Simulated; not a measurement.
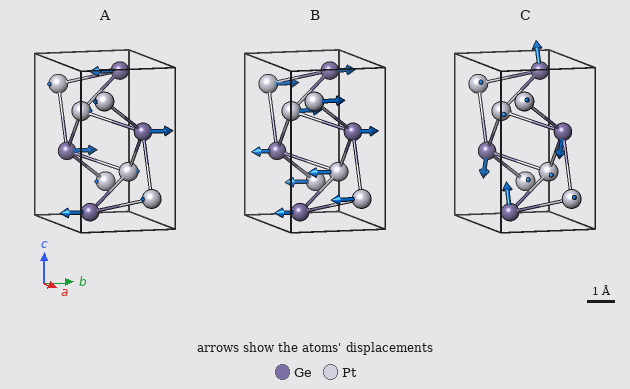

Modes of a crystal of GePt, space group Pnma (No. 62), at the zone centre. The blue arrows give the relative displacements of the atoms. Style: ball-and-stick. Shown: the cell of the calculation, slightly off an axis.

Method: DFT PBE, scalar-relativistic, plane waves, PAW.

The frequencies depend somewhat on the k-mesh and the smearing.

### Give the symmetry species and the selection rules of each.

A is A_u, silent by symmetry (neither infrared- nor Raman-active) (165 cm⁻¹). B is B₁g, Raman-active by symmetry (66 cm⁻¹). C is B₃u, infrared-active by symmetry (233 cm⁻¹). The crystal has a centre of inversion, so no mode is both. In a metal the free carriers screen the infrared response.

The PBE phonon run behind this needed 43 min (wall time) on one thread of Intel Xeon 6975P-C (Granite Rapids), with a peak memory of 2.2 GiB. The host was shared with other jobs. The program was a development build.
